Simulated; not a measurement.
## Single-point calculation, with input and output: AlN

AlN (P6₃mc, 4 atoms in the cell), computed with DFT, PBE, plane waves, PAW, no spin polarisation.

The structure derives from a Materials Project entry. Some settings of this run were made unusual or wrong on purpose. Figures and captions count atoms from 1; the log counts them from 0 in places.

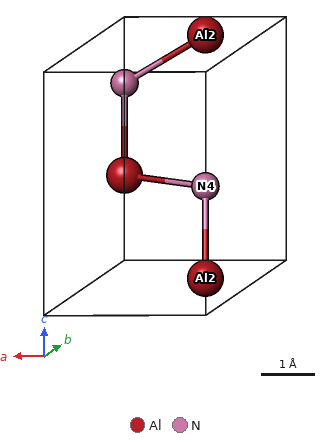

The structure (ball-and-stick view of the cell of the calculation, seen at an oblique angle; atoms are numbered from 1 in the order of the input).

Input
```yaml
crystal:
  lattice:
    - [3.0950015819, 0.0, 0.0]
    - [-1.547500791, 2.6803499947, 0.0]
    - [0.0, 0.0, 5.0495016929]
  atoms:
    - { symbol: Al, position: [0.6666666667, 0.3333333333, 0.5007636099] }
    - { symbol: Al, position: [0.3333333333, 0.6666666667, 1.0007636099] }
    - { symbol: "N", position: [0.6666666667, 0.3333333333, 0.8792363901] }
    - { symbol: "N", position: [0.3333333333, 0.6666666667, 0.3792363901] }
basis:
  ecutwfc: 420
kpoints:
  mp_grid: { grid: [9, 8, 6] }
hamiltonian:
  xc: pbe
scf:
  occupations: { method: gaussian, width: 0.02 }
  max_iter: 80
output:
  forces: true
  eigenvalues: true
  stress: true
```

Run on 8 threads of Intel Xeon @ 2.10GHz (Emerald Rapids), 189 GiB of memory available, shared host.

Run as:
```bash
dft run input.yaml --threads 8 --pin off --max-ram 20480MiB --backend cpu --events-out ev --progress --plain --runs-dir out
```

The program's output
```
Warning: crystal.symmetry: narrowed to the stabiliser of the k-point mesh — unitary ops 12 → 2; excluded 10 operations that carry a point of the 9×8×6 mesh (shift [0, 0, 0]) off the mesh (the run samples exactly the mesh kpoints.mp_grid names, as under crystal.symmetry.detect: false, and its converged state has the mesh's symmetry, not the crystal's; ε∞, the Born charges and the force constants of a linear response (`dielectric:` by the response, `phonons.method: dfpt`) are averaged over those of the crystal's operations that the state keeps within a tolerance, where `mesh_tensors`, `unaveraged_element` or `gamma_mean_max_change_ev_ang2` stands beside them; a row that `dielectric.field_direction` solves alone is averaged likewise, with nothing beside; a Γ-centred mesh of equal divisions is mapped onto itself by every operation and keeps the whole group, as does a half-shifted one under kpoints.further_shifts: images)
Engine: dft, x86_64-unknown-linux-gnu
Pseudopotentials: kind: paw
Pseudopotential: Al, paw, valence charge 3, recommended cutoff 420 eV (normal), Al.paw
Pseudopotential: N, paw, valence charge 5, recommended cutoff 420 eV (normal), N.paw
Functional definition: PBE
  parameter kappa = 0.804
  parameter beta = 0.06672455060314922
  exchange = pbe_x(kappa = kappa, mu = beta*pi^2/3)
  correlation = pbe_c(beta = beta)
Crystal: 4 atoms, lattice volume = 41.889 Å³
Basis set: ecut = 420 eV, 809 PW (Γ), exchange–correlation on 48×48×72 points (8 copies of the dense FFT grid, shifted against one another)
Bands: 12, of which v1, the nominal top of the filled ones, is band 8 counted from 1 (7 counted from 0)
Symmetry: 2 space group operations
k-points: 148 of 432 (time reversal used)
Non-local potential: Al, projectors of the file, l = 0: 2, l = 1: 2, l = 2: 1
Non-local potential: N, projectors of the file, l = 0: 2, l = 1: 2, l = 2: 1
PAW form: soft (Blöchl's): semilocal exchange-correlation on the pseudo side does not see the compensation charge
PAW one-centre angular grid: Al, 110 points (default); XC on 64 Gauss nodes
PAW one-centre angular grid: N, 110 points (default); XC on 64 Gauss nodes
Initial density: superposition of atomic densities (neutral atoms: chi_scale 0, normalization atom), corrected by the library's trained network
Initial wavefunctions: pseudopotential atomic-orbital guess
Functional: x = pbe(κ = 0.804, μ = 0.2195149727645171), c = pbe(β = 0.06672455060314922)
SCF iter   1: F=—  HF=-1848.492317 eV  |F-HF|=—  |Δ(HF+E_count)|=         —  Δρ=8.51e-4  dr2=1.76e-4  ethr=1.77e-3  ⟨swp⟩=6.2  Hψ=12027  notcnv=0
preconditioner: auto → none  [insulator: Δε(μ)=4.253 eV  Ē_g=13.109 eV  σ=0.020 eV  W_gap=1.00  n_scr=2 (ndim 8)  ℏωp=22.9 eV  f_vac=0.000  D(μ)=0.00/eV (n_scr^D=0)  ε∞_Penn≈4.1]
SCF iter   2: F=—  HF=-1848.492611 eV  |F-HF|=—  |Δ(HF+E_count)|=   2.95e-4  Δρ=3.95e-4  dr2=2.32e-5  ethr=1.10e-6  ⟨swp⟩=2.3  Hψ=4279  notcnv=0
SCF iter   3: F=—  HF=-1848.492457 eV  |F-HF|=—  |Δ(HF+E_count)|=   1.54e-4  Δρ=7.87e-5  dr2=1.01e-6  ethr=1.45e-7  ⟨swp⟩=2.5  Hψ=2987  notcnv=0
iter 4 did not close the SCF: its close was put off for the readings that it lacked (scf_convergence_deferred on its scf_iter line)
SCF iter   4: F=-1848.492460 eV  HF=-1848.492460 eV  |F-HF|=2.54e-8  |Δ(HF+E_count)|=   3.37e-6  Δρ=1.04e-5  dr2=1.99e-8  ethr=6.30e-9  ⟨swp⟩=2.0  Hψ=2916  notcnv=0
iter 5 did not close the SCF: its close was put off for the readings that it lacked (scf_convergence_deferred on its scf_iter line)
SCF iter   5: F=-1848.492460 eV  HF=-1848.492460 eV  |F-HF|=3.18e-10  |Δ(HF+E_count)|=   2.88e-8  Δρ=1.69e-6  dr2=5.78e-10  ethr=1.24e-10  ⟨swp⟩=2.2  Hψ=2873  notcnv=0
SCF iter   6: F=-1848.492460 eV  HF=-1848.492460 eV  |F-HF|=1.27e-11  |Δ(HF+E_count)|=  1.20e-10  Δρ=2.34e-7  dr2=9.47e-12  ethr=3.61e-12  ⟨swp⟩=1.0  Hψ=5067  notcnv=0
SCF 1 converged in 6 iterations: F = -1848.492460 eV  dr2 = 9.47e-12
  greatest PAW one-centre occupation: 0.788 electrons in one spin orbital (limit 2), on the N atom at site 3 (counted from 0), in its partial waves of l = 0
SCF converged after 6 iterations
Free energy (F): -1848.492460 eV
Harris-Foulkes:  -1848.492460 eV  (|F-HF|=1.27e-11)
Internal energy: -1848.492460 eV  (E = F + TS)
E sigma→0 (E₀):  -1848.492460 eV
Fermi energy:    9.136821 eV
--- Per-component energies (eV) ---
  E_band       = 30.071501
  E_kinetic    = 318.766522
  E_local      = -448.470586  (includes V_loc(G=0)·N_el)
  E_nonlocal   = 110.842880
  E_hartree    = 155.680882
  E_xc         = -203.668202
  E_vxc        = -215.918353  (∫ρ·V_xc dr)
  E_paw        = -1190.306596  (= ΣΔE_a)
  E_vpaw       = -46.510903  (= ΣTr[D̂ρ^β])
  E_aug_tail   = 0.000195  (compensation charges beyond the density's cutoff)
  E_ewald      = -591.337556
  E_smearing   = -0.000000  (= −TS)
  E_closure    = 0.000000  (closes the sum)
  Σ components = -1848.492460   (vs F -1848.492460, Δ=0.00e0)
--- Forces (eV/Å), atoms counted from 1 ---
  atom   1  Al    -0.00002947     0.00001129    -0.00054693
  atom   2  Al     0.00002947    -0.00001129    -0.00054693
  atom   3  N     -0.00005643    -0.00001044     0.00052691
  atom   4  N      0.00005643     0.00001044     0.00052691
  max |Σ_I F_I| component: 4.00e-5 eV/Å
--- Stress (GPa, compression-positive) ---
        5.232324       0.000032       0.000000
        0.000032       5.230834       0.000000
        0.000000       0.000000      -0.068847
  P = ⅓ Tr σ = 3.4648 GPa (34.648 kbar)
--- Band table (eV; the first three rows and the last of 148) ---
  k-point 0: bands = ["-8.0349", "-5.9785", "1.0809", "6.3573", "6.3573", "6.9525", "6.9525", "7.0075", "11.2661", "13.9307", "17.5741", "18.4411"]
  k-point 1: bands = ["-7.9324", "-6.1753", "1.4419", "6.3948", "6.3948", "6.4059", "6.9106", "6.9106", "11.7696", "13.9835", "17.4098", "18.4132"]
  k-point 2: bands = ["-7.6357", "-6.6458", "2.3945", "5.1199", "6.4994", "6.4994", "6.7973", "6.7973", "12.7497", "13.9978", "17.1566", "18.1268"]
  k-point 147: bands = ["-5.8774", "-5.8774", "2.1083", "2.1083", "4.9688", "4.9688", "5.9515", "5.9515", "13.1239", "13.1239", "16.6406", "16.6406"]
```

Outcome

- outcome: converged
- space group (tolerance 0.01 Å): P6₃mc (186)
- electrons treated: 16
- free energy: −1848.4925 eV
- Fermi energy: 9.137 eV
- gap on the k-point mesh: 4.26 eV
- pressure: 3.46 GPa
- largest force (length of the vector): 0.001 eV/Å
- wall time: 9.3 s (CPU time 27 s)
- peak memory: 0.44 GiB

Notes

The input was spoiled on purpose: a mesh that breaks the symmetry (`kpoints.mp_grid.grid`). It hardly changed the energy here: the run converged to that of the sound run within 1 meV per atom. Warnings of the run: the k-point mesh lowers the symmetry that the run can use.
